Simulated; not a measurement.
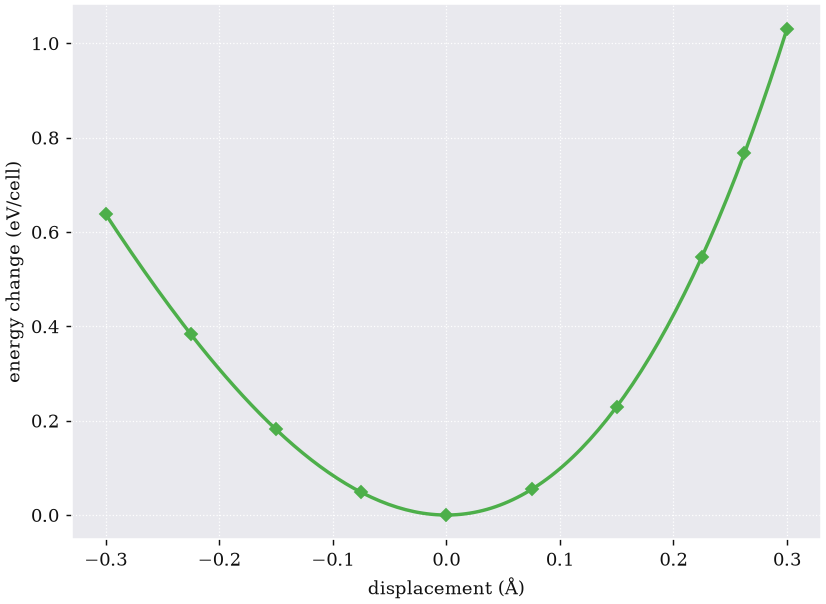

The picture above shows the energy change against displacement for AlGaAs₂, space group R3m (No. 160).

Starting cell:
```
CELL_PARAMETERS angstrom
2.00566 1.15797 6.54588
-2.00566 1.15797 6.54588
0.00000 -2.31594 6.54588
ATOMIC_POSITIONS crystal
Al 0.99976 0.99976 0.99976
Ga 0.50013 0.50013 0.50013
As 0.12484 0.12484 0.12484
As 0.62527 0.62527 0.62527
```

How it was computed, with an electronic-structure code: all atoms of one element of a crystal moved along a line, all else fixed, by plane-wave density functional theory with PAW datasets, free energies less that of the undisturbed cell, pressure positive in compression; scalar-relativistic. Level: PBEsol, no spin polarisation.

wave cutoff 420 eV; k mesh 12×12×12; occupations Gaussian; smearing width 0.05 eV; k shift (0, 0, 0) (mesh steps); start as given; moved element As; direction (0, 1, 0) (Cartesian unit vector).

From this curve and the settings, what does the calculation give for the force along the direction (sum over moved atoms), pressure and gap on the k mesh at the same points?

The force along the direction (sum over moved atoms) falls from 3.7 eV/Å at displacement −0.3000 Å to −7.7 eV/Å at 0.3000 Å, and changes sign near 0.000 Å. The pressure goes from 1.670 GPa at displacement −0.3000 Å to 3.154 GPa at 0.3000 Å, not monotonically, with a low of −0.129 GPa at 0.0000 Å, and changes sign near −0.068 Å and 0.059 Å. The gap on the k mesh stays open and runs from 0.064 eV at displacement −0.3000 Å to 0.226 eV at 0.3000 Å, with its largest value, 0.810 eV, at 0.0000 Å.

```json
{"displacement (Å)": "-0.3000", "force along the direction (sum over moved atoms) (eV/Å)": "3.7", "pressure (GPa)": "1.670", "gap on the k mesh (eV)": "0.064"}
{"displacement (Å)": "-0.2250", "force along the direction (sum over moved atoms) (eV/Å)": "3.1", "pressure (GPa)": "0.966", "gap on the k mesh (eV)": "0.221"}
{"displacement (Å)": "-0.1500", "force along the direction (sum over moved atoms) (eV/Å)": "2.3", "pressure (GPa)": "0.397", "gap on the k mesh (eV)": "0.380"}
{"displacement (Å)": "-0.0750", "force along the direction (sum over moved atoms) (eV/Å)": "1.2", "pressure (GPa)": "0.013", "gap on the k mesh (eV)": "0.582"}
{"displacement (Å)": "0.0000", "force along the direction (sum over moved atoms) (eV/Å)": "0.0", "pressure (GPa)": "-0.129", "gap on the k mesh (eV)": "0.810"}
{"displacement (Å)": "0.0750", "force along the direction (sum over moved atoms) (eV/Å)": "-1.5", "pressure (GPa)": "0.036", "gap on the k mesh (eV)": "0.637"}
{"displacement (Å)": "0.1500", "force along the direction (sum over moved atoms) (eV/Å)": "-3.2", "pressure (GPa)": "0.580", "gap on the k mesh (eV)": "0.479"}
{"displacement (Å)": "0.2250", "force along the direction (sum over moved atoms) (eV/Å)": "-5.3", "pressure (GPa)": "1.588", "gap on the k mesh (eV)": "0.340"}
{"displacement (Å)": "0.2625", "force along the direction (sum over moved atoms) (eV/Å)": "-6.4", "pressure (GPa)": "2.295", "gap on the k mesh (eV)": "0.280"}
{"displacement (Å)": "0.3000", "force along the direction (sum over moved atoms) (eV/Å)": "-7.7", "pressure (GPa)": "3.154", "gap on the k mesh (eV)": "0.226"}
```

Note: reference crystal is not relaxed.

Run times: 10 of the runs behind this (PBEsol single point; inputs of 4 atoms) took 41 s to 1.9 min of wall time each (median 80 s), on one thread of Intel Xeon Platinum 8488C (Sapphire Rapids) or Intel Xeon at 2.7 GHz. Launch command: `dft run input.yaml --threads 1 --pin off --max-ram 2560MiB --backend cpu --events-out ev --progress --plain --runs-dir out`. The hosts were shared, so the times are rough. The program was a development build.
